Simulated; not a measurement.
**1 layer of GeSe: levels at named points**

Take 1 layer of GeSe out of the relaxed bulk and relax. Aim: the gap, band edges and levels at named points of 1 layer of GeSe.

Program: an electronic-structure code. Level of theory: DFT PBE+D3(BJ), scalar-relativistic, plane waves, PAW. These are calculated values, not measurements.

That is the level of the relaxation; later steps name their own.

2 further runs of the same task are left out: 2 set aside as unsound or not needed.

### 1 Starting point

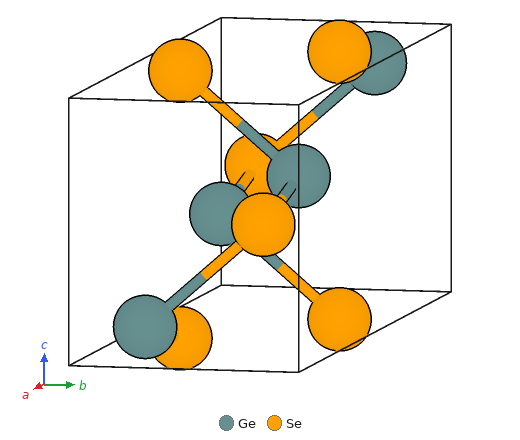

The starting structure, seen slightly off an axis (germanium teal, selenium orange).

Coordinates:

```
CELL_PARAMETERS angstrom
10.95991 0.00000 0.00000
0.00000 3.87654 0.00000
0.00000 0.00000 4.43010
ATOMIC_POSITIONS crystal
Ge 0.12322 0.75000 0.88584
Ge 0.62322 0.75000 0.61416
Ge 0.37678 0.25000 0.38584
Ge 0.87678 0.25000 0.11416
Se 0.85465 0.75000 0.50203
Se 0.35465 0.75000 0.99797
Se 0.64535 0.25000 0.00203
Se 0.14535 0.25000 0.49797
```

It is the result of an earlier relaxation at this level (volume 23.53 Å³/atom; gap on the mesh: 0.73 eV).

### 2 The sheet

The sheet was cut and relaxed in an earlier session:

```xyz
4
Lattice="3.9627 0.0000 0.0000 0.0000 4.2337 0.0000 0.0000 0.0000 31.5579" Properties=species:S:1:pos:R:3 pbc="T T T"
Ge    0.9907    1.6983   14.5674
Se    2.9720    4.1604   14.4786
Se    0.9907    2.0436   17.0793
Ge    2.9720    3.8151   16.9905
```

### 3 Energy of exfoliation

Sheet less bulk: 145.9 meV/atom, which over the bulk's in-plane cell is 34.0 meV/Å².

### 4 Band edges over the whole zone

File input.yaml:

```yaml
crystal:
  lattice:
    - [3.9627231753, 0.0, 0.0]
    - [0.0, 4.2336824682, 0.0]
    - [0.0, 0.0, 31.5578636184]
  atoms:
    - { symbol: Ge, position: [0.25, 0.401128694, 0.4616082367] }
    - { symbol: Se, position: [0.75, 0.9826888635, 0.4587951802] }
    - { symbol: Se, position: [0.25, 0.4826888635, 0.5412048198] }
    - { symbol: Ge, position: [0.75, 0.901128694, 0.5383917633] }
  periodic: [true, true, false]
basis:
  ecutwfc: 420
kpoints:
  mp_grid: { grid: [8, 6, 1] }
  band_path: { path: [VBM, CBM], npoints: 2 }
hamiltonian:
  xc: pbe
  dispersion: d3bj
scf:
  occupations: { method: gaussian, width: 0.02 }
output:
  forces: true
  stress: true
  eigenvalues: true
```

Launch:

```sh
dft run input.yaml --threads 2 --pin off --max-ram 5120MiB --backend cpu --events-out ev --progress --plain --runs-dir out
```

What it wrote:

```text
Warning: RAYON_NUM_THREADS=2 ignored (pool sized by the plan → 2); use --threads N
Engine: dft, aarch64-unknown-linux-gnu
Pseudopotentials: kind: paw
Pseudopotential: Ge, paw, valence charge 14, recommended cutoff 420 eV (normal), Ge.paw
Pseudopotential: Se, paw, valence charge 16, recommended cutoff 420 eV (normal), Se.paw
Functional definition: PBE
  parameter kappa = 0.804
  parameter beta = 0.06672455060314922
  exchange = pbe_x(kappa = kappa, mu = beta*pi^2/3)
  correlation = pbe_c(beta = beta)
Crystal: 4 atoms, lattice volume = 529.443 Å³
Basis set: ecut = 420 eV, 10319 PW (Γ), exchange–correlation on 54×60×432 points (8 copies of the dense FFT grid, shifted against one another)
Bands: 36, of which v1, the nominal top of the filled ones, is band 30 counted from 1 (29 counted from 0)
Symmetry: 4 space group operations
Space group: Pmn21 (ITA 31), of the structure as read, at distance tolerance 8.1e-5 Å
k-points: 20 of 48 (time reversal used)
Non-local potential: Ge, projectors of the file, l = 0: 2, l = 1: 2, l = 2: 3, l = 3: 1
Non-local potential: Se, projectors of the file, l = 0: 2, l = 1: 2, l = 2: 3, l = 3: 1
PAW form: soft (Blöchl's): semilocal exchange-correlation on the pseudo side does not see the compensation charge
PAW one-centre angular grid: Ge, 590 points (default); XC on 64 Gauss nodes
PAW one-centre angular grid: Se, 590 points (default); XC on 64 Gauss nodes
Initial density: superposition of atomic densities (neutral atoms: chi_scale 0, normalization atom), corrected by the library's trained network
Initial wavefunctions: pseudopotential atomic-orbital guess
Functional: x = pbe(κ = 0.804, μ = 0.2195149727645171), c = pbe(β = 0.06672455060314922)
SCF iter   1: F=—  HF=-19529.880448 eV  |F-HF|=—  |Δ(HF+E_count)|=         —  Δρ=9.89e-4  dr2=2.34e-2  ethr=1.77e-3  ⟨swp⟩=10.7  Hψ=3566  notcnv=0
preconditioner: auto → Resta (q_TF=auto, 1.898 Å⁻¹)  ε∞=1.7  [insulator: Δε(μ)=1.348 eV  Ē_g=8.922 eV  σ=0.020 eV  W_gap=1.00  n_scr=62 (ndim 8)  ℏωp=7.2 eV  f_vac=0.788  D(μ)=0.00/eV (n_scr^D=0)  ε∞_Penn≈1.7  vacuum switching on, ρ_ref=5.8e-3 e/Å³]
SCF iter   2: F=—  HF=-19529.870969 eV  |F-HF|=—  |Δ(HF+E_count)|=   9.48e-3  Δρ=4.88e-4  dr2=2.39e-3  ethr=3.89e-5  ⟨swp⟩=5.0  Hψ=1802  notcnv=0  defer=35
SCF iter   3: F=—  HF=-19529.870924 eV  |F-HF|=—  |Δ(HF+E_count)|=   4.49e-5  Δρ=1.80e-4  dr2=4.93e-4  ethr=3.98e-6  ⟨swp⟩=2.1  Hψ=946  notcnv=0  defer=35
SCF iter   4: F=—  HF=-19529.871018 eV  |F-HF|=—  |Δ(HF+E_count)|=   9.44e-5  Δρ=5.07e-5  dr2=1.61e-5  ethr=8.21e-7  ⟨swp⟩=3.3  Hψ=1122  notcnv=0  defer=35
SCF iter   5: F=—  HF=-19529.871091 eV  |F-HF|=—  |Δ(HF+E_count)|=   7.25e-5  Δρ=2.39e-5  dr2=3.94e-6  ethr=2.68e-8  ⟨swp⟩=2.9  Hψ=1389  notcnv=0  defer=35
SCF iter   6: F=—  HF=-19529.871092 eV  |F-HF|=—  |Δ(HF+E_count)|=   9.00e-7  Δρ=7.15e-6  dr2=5.08e-7  ethr=6.57e-9  ⟨swp⟩=3.8  Hψ=1451  notcnv=0  defer=35
SCF iter   7: F=-19529.871092 eV  HF=-19529.871092 eV  |F-HF|=9.59e-9  |Δ(HF+E_count)|=   8.13e-8  Δρ=1.46e-6  dr2=1.08e-8  ethr=1.67e-10  ⟨swp⟩=15.6  Hψ=3911  notcnv=0
SCF 1 converged in 7 iterations: F = -19529.871092 eV  dr2 = 1.08e-8
NSCF: frozen V_eff on 16 k-points
NSCF: frozen V_eff on 16 k-points
NSCF: frozen V_eff on 10 k-points
NSCF: frozen V_eff on 2 k-points
NSCF: frozen V_eff on 10 k-points
NSCF: frozen V_eff on 11 k-points
NSCF: frozen V_eff on 8 k-points
NSCF: frozen V_eff on 6 k-points
NSCF: frozen V_eff on 6 k-points
NSCF: frozen V_eff on 9 k-points
NSCF: frozen V_eff on 14 k-points
NSCF: frozen V_eff on 1 k-points
NSCF: frozen V_eff on 5 k-points
NSCF: frozen V_eff on 1 k-points
NSCF: frozen V_eff on 3 k-points
SCF converged after 7 iterations
Free energy (F): -19529.871092 eV
Harris-Foulkes:  -19529.871092 eV  (|F-HF|=9.59e-9)
Internal energy: -19529.871092 eV  (E = F + TS)
E sigma→0 (E₀):  -19529.871092 eV
Fermi energy:    -3.986048 eV
--- Per-component energies (eV) ---
  E_band       = -1825.083267
  E_kinetic    = 454.126052
  E_local      = -132780.581834  (includes V_loc(G=0)·N_el)
  E_nonlocal   = -363.434466
  E_hartree    = 65678.388225
  E_xc         = -358.154407
  E_vxc        = -323.068917  (∫ρ·V_xc dr)
  E_paw        = -7851.957577  (= ΣΔE_a)
  E_vpaw       = -168.906100  (= ΣTr[D̂ρ^β])
  E_aug_tail   = -0.000604  (compensation charges beyond the density's cutoff)
  E_ewald      = 55692.685354
  E_disp       = -0.941835  (pairwise vdW)
  E_smearing   = -0.000000  (= −TS)
  E_closure    = 0.000000  (closes the sum)
  Σ components = -19529.871092   (vs F -19529.871092, Δ=0.00e0)
--- Forces (eV/Å), atoms counted from 1 ---
  atom   1  Ge     0.00000000     0.00253390     0.00468528
  atom   2  Se    -0.00000000    -0.00254111     0.00251053
  atom   3  Se    -0.00000000    -0.00254111    -0.00251053
  atom   4  Ge     0.00000000     0.00253390    -0.00468528
  max |Σ_I F_I| component: 1.44e-5 eV/Å
--- 2D stress c σ (N/m, compression-positive) ---
        0.012080      -0.000000       0.000000
       -0.000000       0.011622       0.000000
        0.000000       0.000000       0.000000
  P = ½ c Tr σ = 0.0119 N/m
--- Band table (eV; the first three rows and the last of 20) ---
  k-point 0: bands = ["-52.0579", "-52.0579", "-52.0573", "-52.0571", "-52.0349", "-52.0347", "-52.0312", "-52.0310", "-52.0237", "-52.0234", "-29.0869", "-29.0854", "-29.0821", "-29.0812", "-29.0674", "-29.0578", "-29.0532", "-29.0484", "-29.0469", "-29.0410", "-18.6512", "-17.2769", "-11.8318", "-10.4478", "-8.4076", "-7.9909", "-7.7787", "-6.3972", "-6.3775", "-5.2790", "-2.9310", "-1.6773 (-1.6773°)", "-0.9845 (-0.9844°)", "-0.4355 (-0.4374°)", "-0.3564", "0.0062"]
  k-point 1: bands = ["-52.0579", "-52.0579", "-52.0573", "-52.0571", "-52.0348", "-52.0347", "-52.0312", "-52.0310", "-52.0236", "-52.0234", "-29.0864", "-29.0856", "-29.0828", "-29.0814", "-29.0661", "-29.0578", "-29.0528", "-29.0487", "-29.0467", "-29.0415", "-18.5134", "-17.2689", "-12.2254", "-10.9521", "-8.3671", "-7.5957", "-7.5243", "-6.2854", "-5.7573", "-5.4654", "-2.8725", "-1.7076 (-1.7076°)", "-1.4171 (-1.4171°)", "-1.1660 (-1.1660°)", "-0.2183", "0.0680"]
  k-point 2: bands = ["-52.0579", "-52.0579", "-52.0572", "-52.0571", "-52.0348", "-52.0347", "-52.0311", "-52.0311", "-52.0236", "-52.0235", "-29.0858", "-29.0850", "-29.0842", "-29.0821", "-29.0631", "-29.0584", "-29.0519", "-29.0495", "-29.0458", "-29.0428", "-18.1397", "-17.3473", "-12.7401", "-11.9289", "-7.9695", "-7.0929", "-6.8389", "-6.1767", "-5.7611", "-4.6653", "-3.0787", "-2.4923", "-2.2217", "-1.7622", "-1.3300", "-0.5886"]
  k-point 19: bands = ["-52.0580", "-52.0580", "-52.0569", "-52.0569", "-52.0347", "-52.0347", "-52.0312", "-52.0312", "-52.0235", "-52.0235", "-29.0906", "-29.0906", "-29.0782", "-29.0782", "-29.0604", "-29.0604", "-29.0524", "-29.0524", "-29.0420", "-29.0420", "-17.1932", "-17.1932", "-12.1168", "-12.1168", "-9.5120", "-9.5120", "-8.2532", "-8.2532", "-6.3774", "-6.3774", "-1.3239", "-1.3239", "0.5533", "0.5533", "0.9647", "0.9647"]
  ° read free of the cell's end (the report's vacuum.weakly_bound_levels)
```

Wall time 61 s (2 threads of Arm Neoverse V1, shared host); peak memory 0.76 GiB.

### 5 The run at PBE+D3(BJ) on the hybrid's mesh

Changes to input.yaml since step 4:

```diff
@@ -14,4 +14,12 @@
 kpoints:
-  mp_grid: { grid: [8, 6, 1] }
-  band_path: { path: [VBM, CBM], npoints: 2 }
+  mp_grid: { grid: [6, 6, 1] }
+  band_path:
+    path:
+      - [0.0, 0.0, 0.0]
+      - [0.5, 0.0, 0.0]
+      - [0.5, 0.5, 0.0]
+      - [0.0, 0.5, 0.0]
+      - [0.0, 0.395833, 0.0]
+      - [0.410156, 0.0, 0.0]
+    npoints: 1
 hamiltonian:
@@ -21,2 +29,3 @@
   occupations: { method: gaussian, width: 0.02 }
+  n_extra_bands: 6
 output:
```

Launch:

```sh
dft run input.yaml --threads 2 --pin off --max-ram 5120MiB --backend cpu --events-out ev --progress --plain --runs-dir out
```

What it wrote:

```text
Warning: RAYON_NUM_THREADS=2 ignored (pool sized by the plan → 2); use --threads N
scf.n_extra_bands = 6 over 30 filled bands (N_el = 60.0): the run solves 36 bands
[... 9 set-up lines as earlier in the session ...]
Crystal: 4 atoms, lattice volume = 529.443 Å³
Basis set: ecut = 420 eV, 10319 PW (Γ), exchange–correlation on 54×60×432 points (8 copies of the dense FFT grid, shifted against one another)
Bands: 36, of which v1, the nominal top of the filled ones, is band 30 counted from 1 (29 counted from 0)
[... 2 set-up lines as earlier in the session ...]
k-points: 16 of 36 (time reversal used)
[... 8 set-up lines as earlier in the session ...]
SCF iter   1: F=—  HF=-19529.884121 eV  |F-HF|=—  |Δ(HF+E_count)|=         —  Δρ=9.77e-4  dr2=2.32e-2  ethr=1.77e-3  ⟨swp⟩=11.0  Hψ=2868  notcnv=0
preconditioner: auto → Resta (q_TF=auto, 1.898 Å⁻¹)  ε∞=1.7  [insulator: Δε(μ)=1.550 eV  Ē_g=8.923 eV  σ=0.020 eV  W_gap=1.00  n_scr=62 (ndim 8)  ℏωp=7.2 eV  f_vac=0.788  D(μ)=0.00/eV (n_scr^D=0)  ε∞_Penn≈1.7  vacuum switching on, ρ_ref=5.8e-3 e/Å³]
SCF iter   2: F=—  HF=-19529.874641 eV  |F-HF|=—  |Δ(HF+E_count)|=   9.48e-3  Δρ=4.90e-4  dr2=2.39e-3  ethr=3.86e-5  ⟨swp⟩=4.9  Hψ=1435  notcnv=0  defer=28
SCF iter   3: F=—  HF=-19529.874594 eV  |F-HF|=—  |Δ(HF+E_count)|=   4.66e-5  Δρ=1.83e-4  dr2=5.08e-4  ethr=3.99e-6  ⟨swp⟩=2.1  Hψ=744  notcnv=0  defer=28
SCF iter   4: F=—  HF=-19529.874689 eV  |F-HF|=—  |Δ(HF+E_count)|=   9.46e-5  Δρ=5.05e-5  dr2=1.57e-5  ethr=8.46e-7  ⟨swp⟩=3.2  Hψ=875  notcnv=0  defer=28
SCF iter   5: F=—  HF=-19529.874763 eV  |F-HF|=—  |Δ(HF+E_count)|=   7.38e-5  Δρ=2.40e-5  dr2=4.10e-6  ethr=2.61e-8  ⟨swp⟩=2.8  Hψ=1090  notcnv=0  defer=28
SCF iter   6: F=—  HF=-19529.874763 eV  |F-HF|=—  |Δ(HF+E_count)|=   8.37e-7  Δρ=7.00e-6  dr2=4.82e-7  ethr=6.83e-9  ⟨swp⟩=3.2  Hψ=1179  notcnv=0  defer=28
SCF iter   7: F=-19529.874763 eV  HF=-19529.874763 eV  |F-HF|=8.70e-9  |Δ(HF+E_count)|=   4.35e-8  Δρ=1.43e-6  dr2=1.03e-8  ethr=1.67e-10  ⟨swp⟩=15.5  Hψ=3104  notcnv=0
SCF 1 converged in 7 iterations: F = -19529.874763 eV  dr2 = 1.03e-8
NSCF: frozen V_eff on 6 k-points
SCF converged after 7 iterations
Free energy (F): -19529.874763 eV
Harris-Foulkes:  -19529.874763 eV  (|F-HF|=8.70e-9)
Internal energy: -19529.874763 eV  (E = F + TS)
E sigma→0 (E₀):  -19529.874763 eV
Fermi energy:    -3.884515 eV
--- Per-component energies (eV) ---
  E_band       = -1825.098426
  E_kinetic    = 454.115281
  E_local      = -132780.573709  (includes V_loc(G=0)·N_el)
  E_nonlocal   = -363.425584
  E_hartree    = 65678.384286
  E_xc         = -358.153070
  E_vxc        = -323.067005  (∫ρ·V_xc dr)
  E_paw        = -7851.964883  (= ΣΔE_a)
  E_vpaw       = -168.921590  (= ΣTr[D̂ρ^β])
  E_aug_tail   = -0.000604  (compensation charges beyond the density's cutoff)
  E_ewald      = 55692.685354
  E_disp       = -0.941835  (pairwise vdW)
  E_smearing   = -0.000000  (= −TS)
  E_closure    = 0.000000  (closes the sum)
  Σ components = -19529.874763   (vs F -19529.874763, Δ=0.00e0)
--- Forces (eV/Å), atoms counted from 1 ---
  atom   1  Ge     0.00000000    -0.01424525     0.00453648
  atom   2  Se    -0.00000000     0.01423902    -0.00292053
  atom   3  Se    -0.00000000     0.01423902     0.00292053
  atom   4  Ge     0.00000000    -0.01424525    -0.00453648
  max |Σ_I F_I| component: 1.25e-5 eV/Å
--- 2D stress c σ (N/m, compression-positive) ---
       -0.002390      -0.000000       0.000000
       -0.000000       0.010606       0.000000
        0.000000       0.000000       0.000000
  P = ½ c Tr σ = 0.0041 N/m
--- Band table (eV; the first three rows and the last of 16) ---
  k-point 0: bands = ["-52.0574", "-52.0574", "-52.0568", "-52.0566", "-52.0340", "-52.0338", "-52.0306", "-52.0304", "-52.0229", "-52.0226", "-29.0880", "-29.0864", "-29.0832", "-29.0823", "-29.0684", "-29.0588", "-29.0546", "-29.0498", "-29.0481", "-29.0421", "-18.6510", "-17.2764", "-11.8324", "-10.4482", "-8.4076", "-7.9915", "-7.7784", "-6.3976", "-6.3769", "-5.2790", "-2.9314", "-1.6765 (-1.6765°)", "-0.9834 (-0.9834°)", "-0.4355 (-0.4375°)", "-0.3572", "0.0063"]
  k-point 1: bands = ["-52.0574", "-52.0574", "-52.0568", "-52.0566", "-52.0340", "-52.0338", "-52.0306", "-52.0305", "-52.0228", "-52.0226", "-29.0875", "-29.0866", "-29.0838", "-29.0825", "-29.0671", "-29.0589", "-29.0542", "-29.0501", "-29.0478", "-29.0426", "-18.5132", "-17.2684", "-12.2261", "-10.9526", "-8.3672", "-7.5953", "-7.5247", "-6.2847", "-5.7576", "-5.4654", "-2.8729", "-1.7072 (-1.7072°)", "-1.4163 (-1.4163°)", "-1.1669 (-1.1669°)", "-0.2184", "0.0674"]
  k-point 2: bands = ["-52.0574", "-52.0574", "-52.0567", "-52.0567", "-52.0339", "-52.0338", "-52.0306", "-52.0305", "-52.0228", "-52.0227", "-29.0868", "-29.0862", "-29.0852", "-29.0832", "-29.0641", "-29.0595", "-29.0533", "-29.0509", "-29.0470", "-29.0440", "-18.1394", "-17.3468", "-12.7409", "-11.9295", "-7.9697", "-7.0924", "-6.8392", "-6.1758", "-5.7612", "-4.6652", "-3.0790", "-2.4927", "-2.2228", "-1.7619", "-1.3307", "-0.5889"]
  k-point 15: bands = ["-52.0575", "-52.0575", "-52.0564", "-52.0564", "-52.0338", "-52.0338", "-52.0306", "-52.0306", "-52.0227", "-52.0227", "-29.0916", "-29.0916", "-29.0793", "-29.0793", "-29.0615", "-29.0615", "-29.0537", "-29.0537", "-29.0432", "-29.0432", "-17.1929", "-17.1929", "-12.1164", "-12.1164", "-9.5130", "-9.5130", "-8.2531", "-8.2531", "-6.3780", "-6.3780", "-1.3237", "-1.3237", "0.5526", "0.5526", "0.9642", "0.9642"]
  ° read free of the cell's end (the report's vacuum.weakly_bound_levels)
```

Run time: 18 s. Hardware: 2 threads of Arm Neoverse V1, shared host; peak memory 0.71 GiB.

Levels at named points, in eV from the top of the last band filled by count:

| point | band 28 | band 29 | band 30 | band 31 | band 32 | band 33 |
| --- | --- | --- | --- | --- | --- | --- |
| Γ | -1.93 | -1.91 | -0.81 | 1.54 | 2.79 | 3.49 |
| X | -2.17 | -0.85 | -0.85 | 1.41 | 1.41 | 1.80 |
| S | -3.78 | -1.91 | -1.91 | 3.15 | 3.15 | 5.02 |
| Y | -2.00 | -0.48 | -0.48 | 1.55 | 1.55 | 2.18 |
| top* | -1.75 | -1.11 | 0.00 | 1.12 | 2.08 | 2.23 |
| bottom* | -1.94 | -1.18 | -0.54 | 1.10 | 1.69 | 1.93 |

* Points where the relaxation's level has its edges, typed into the path; another level's edges can lie beside them.

(Continued in part 2 of 2.)
